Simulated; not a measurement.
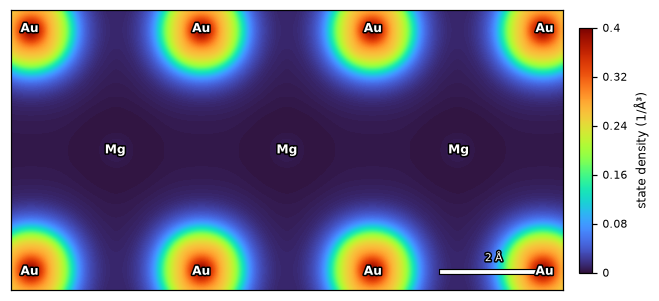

The picture shows: MgAu. Density of the Kohn–Sham states from −6.1 to −3.1 eV about the Fermi level (the middle third of the occupied valence band), scaled to one electron a cell: a map on the (11̄0) plane of the conventional cell.

Space group Pm-3m; the calculation finds a residual pressure of about 4 GPa at this fixed cell. Spin-orbit coupling, left out here, splits and shifts the levels of such heavy elements, by tenths of an eV up to several eV.

All numbers below come from DFT PBE, scalar-relativistic, plane waves, PAW.

In a PAW calculation such maps are meaningful between the atoms, not at the nuclei.

> Which atoms and orbitals make up these states?

Projected on a minimal set of atomic orbitals (Löwdin), they are Au 5d (90 %). In space (atomic cells sized by Bader volumes) the density divides as Au over 95 % and Mg little. It nearly vanishes midway along the shortest Mg–Mg contact.

Of two timed runs behind this (inputs of 2 atoms), the shorter took 1.9 s of wall time and the longer 8.1 s, on one thread of Arm Neoverse V2. The hosts were shared, and the program was a development build.
